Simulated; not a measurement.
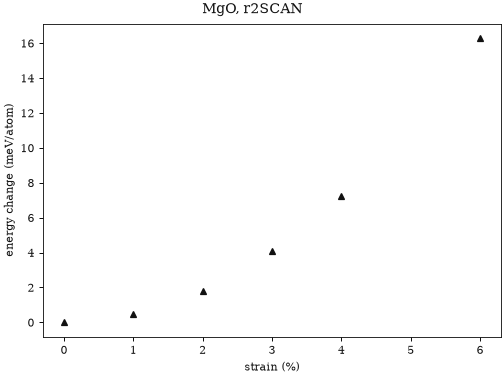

The picture above shows the energy change against strain for MgO, space group Fm-3m (No. 225).

Starting cell:
```xyz
4
Lattice="2.1022 2.1022 0.0000 -2.1022 2.1022 0.0000 0.0000 0.0000 4.2044" Properties=species:S:1:pos:R:3 pbc="T T T"
Mg    0.0000    0.0000    0.0000
Mg    0.0000    2.1022    2.1022
O     0.0000    2.1022    0.0000
O     0.0000    0.0000    2.1022
```

How it was computed, with an electronic-structure code: energy, stress and cell of a relaxed crystal along a series of strains, atoms and what the cell freedom names relaxed within the symmetry; stress is positive in compression; plane waves with PAW datasets, Γ-centred k mesh; energies extrapolated to zero smearing. Level: r2SCAN, no spin polarisation.

- wave cutoff: 500 eV
- k mesh: 8×8×6
- occupations: Gaussian
- smearing width: 0.02 eV
- strain kind: shear ca
- cell freedom: cell held, c moved along a by strain times its height

From this curve and the settings, what does the calculation give for the stress xx, band gap and c/a at the same points?

The stress xx falls from 0.01 GPa at strain 0 % to −0.27 GPa at 6 %, and changes sign near 1 %. The band gap stays open and runs from 5.684 eV at strain 0 % to 5.408 eV at 6 %. The c/a rises from 1.4142 at strain 0 % to 1.4168 at 6 %.

```json
{"strain (%)": "0", "stress xx (GPa)": "0.01", "band gap (eV)": "5.684", "c/a": "1.4142"}
{"strain (%)": "1", "stress xx (GPa)": "0.00", "band gap (eV)": "5.645", "c/a": "1.4143"}
{"strain (%)": "2", "stress xx (GPa)": "-0.02", "band gap (eV)": "5.603", "c/a": "1.4145"}
{"strain (%)": "3", "stress xx (GPa)": "-0.06", "band gap (eV)": "5.558", "c/a": "1.4148"}
{"strain (%)": "4", "stress xx (GPa)": "-0.12", "band gap (eV)": "5.510", "c/a": "1.4153"}
{"strain (%)": "6", "stress xx (GPa)": "-0.27", "band gap (eV)": "5.408", "c/a": "1.4168"}
```

Time and hardware: 6 timed runs behind this (r2SCAN single point; inputs of 4 atoms) needed 6 to 12 s of wall time each (median 9.1 s), on one thread of Intel Xeon Platinum 8259CL (Skylake/Cascade Lake). Launch command: `dft run input.yaml --threads 1 --pin off --max-ram 2560MiB --backend cpu --events-out ev --progress --plain --runs-dir out`. The hosts were shared, so the times are rough. The program was a development build.
